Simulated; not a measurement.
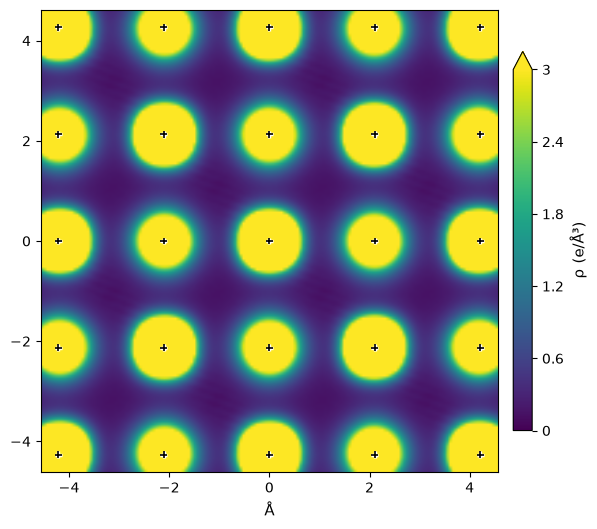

The valence pseudo-density on a plane through atoms (crosses mark nuclei in the plane).

Method: DFT PBE, scalar-relativistic, plane waves, PAW.

Candidates:
A. AlNi, a = 2.89 Å, b = 2.89 Å, c = 2.90 Å, α = 90.00°, β = 90.00°, γ = 90.00°. Space group P4/mmm; a cell that goes back to a database of computed crystals (as listed there, or changed since), not necessarily the ambient phase; computed without spin polarisation.
B. CoO, a = 3.02 Å, b = 3.02 Å, c = 4.21 Å, α = 90.00°, β = 90.00°, γ = 90.00°. Space group I4/mmm; spin-polarised.
C. Ga$_{3}$O$_{2}$, a = 4.87 Å, b = 4.87 Å, c = 22.45 Å, α = 90.00°, β = 90.00°, γ = 120.00°. Space group R-3c; started from the corundum_167 prototype, which need not be the ambient phase.

Which candidate gave the map?

Answer. Candidate B: CoO on the (11̄0) plane of the conventional cell, which holds Co and O. Co–O (2.11 Å): the density is about 0.44 e/Å³ at the midpoint.

Run times: 3 timed runs behind this (inputs of 2 to 10 atoms) took 38 s to 17 min of wall time each, on one thread of Arm Neoverse V1 or Intel Xeon Platinum 8259CL (Skylake/Cascade Lake). The hosts were shared, and the program was a development build.
